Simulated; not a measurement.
Given this structure:

```cif
data_structure
_symmetry_space_group_name_H-M 'P 1'
_symmetry_Int_Tables_number 1
_cell_length_a 3.7759
_cell_length_b 3.7759
_cell_length_c 5.9276
_cell_angle_alpha 90.000
_cell_angle_beta 90.000
_cell_angle_gamma 90.000
_cell_volume 84.51
loop_
_atom_site_label
_atom_site_type_symbol
_atom_site_fract_x
_atom_site_fract_y
_atom_site_fract_z
_atom_site_occupancy
Ge1 Ge 0.00000 0.00000 0.00000 1
As1 As 0.00000 0.00000 0.41400 1
Ge2 Ge 0.50000 0.50000 0.50000 1
As2 As 0.50000 0.50000 0.91400 1
```

Work out the structure from the coordinates.

The stoichiometry is GeAs. The lattice is body-centred tetragonal and the space group I4mm (No. 107). The cell has 4 atoms, namely 2 Ge, 2 As. Ge sits among five As in a distorted square pyramidal arrangement at 2.45 to 2.72 Å. Each As atom has five Ge in a distorted square pyramidal arrangement at 2.45 to 2.72 Å around it. The bonds build a three-dimensional framework.

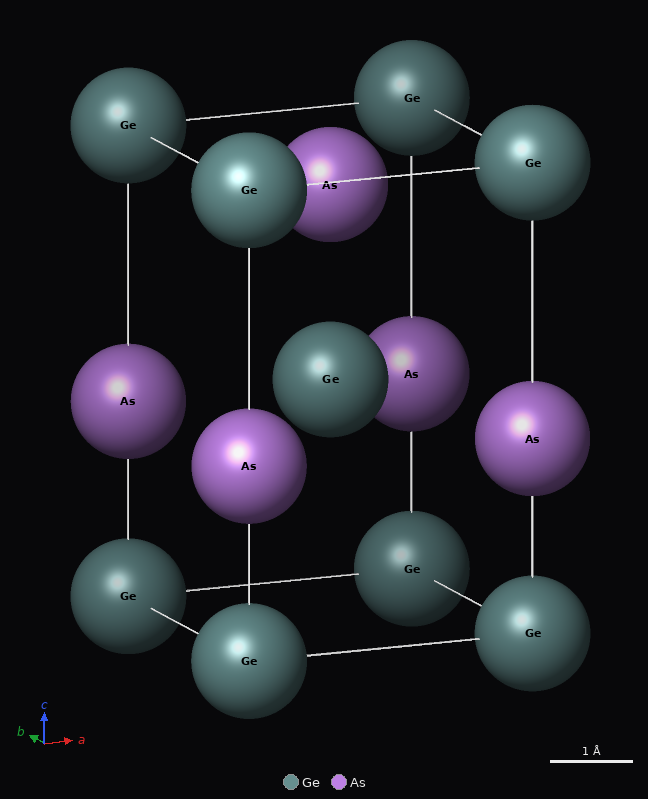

Structure drawing (spheres-only), viewed slightly off an axis. The edges of the conventional unit cell are marked.

Starting structure: a structure as deposited in the Crystallography Open Database. The cell was then strained or its atoms displaced on purpose. The program was used for an electronic-structure calculation on it.

Time and hardware: the run behind this (2 atoms in its input) took 2.5 min of wall time on one thread of Arm Neoverse V1. Launch command: `dft run input.yaml --threads 1 --pin off --max-ram 2048MiB --backend cpu --events-out ev --progress --plain --runs-dir out`. The host was shared with other jobs. The program was a development build.
